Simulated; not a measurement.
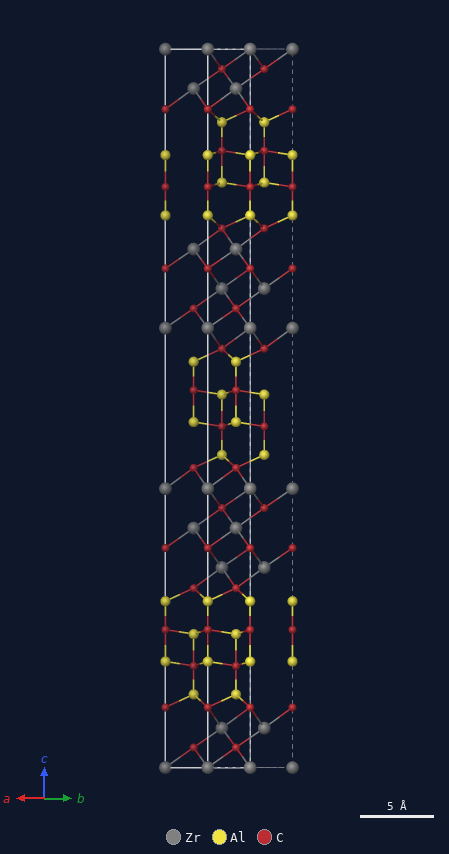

Ball-and-stick drawing of the structure, looking along [110]. Shown are 1×2×1 repeats of the conventional unit cell, one of them outlined in solid lines.

Edges and angles: a = 3.36 Å, b = 3.36 Å, c = 49.31 Å, α = 90.00°, β = 90.00°, γ = 120.00°.

The composition is Zr3Al4C6.

### Identify the Bravais lattice.

Rhombohedral (trigonal R) lattice; the crystal system is trigonal.

### Give the coordination environment of Al.

Four C in a distorted tetrahedral arrangement at about 2.0 to 2.2 Å. Some metal-metal contacts may not be counted.

### How do the bonded atoms link up through the crystal?

The bonds build a three-dimensional framework.

The structure was taken from a structure listed in the Materials Project. Earlier steps of the study may have refined or changed the cell and positions. It was run through an electronic-structure code as a DFT input.

The run behind this (13 atoms in its input) took 1.8 min of wall time on one thread of Intel Xeon 6975P-C (Granite Rapids). The host was shared, and the program was a development build.
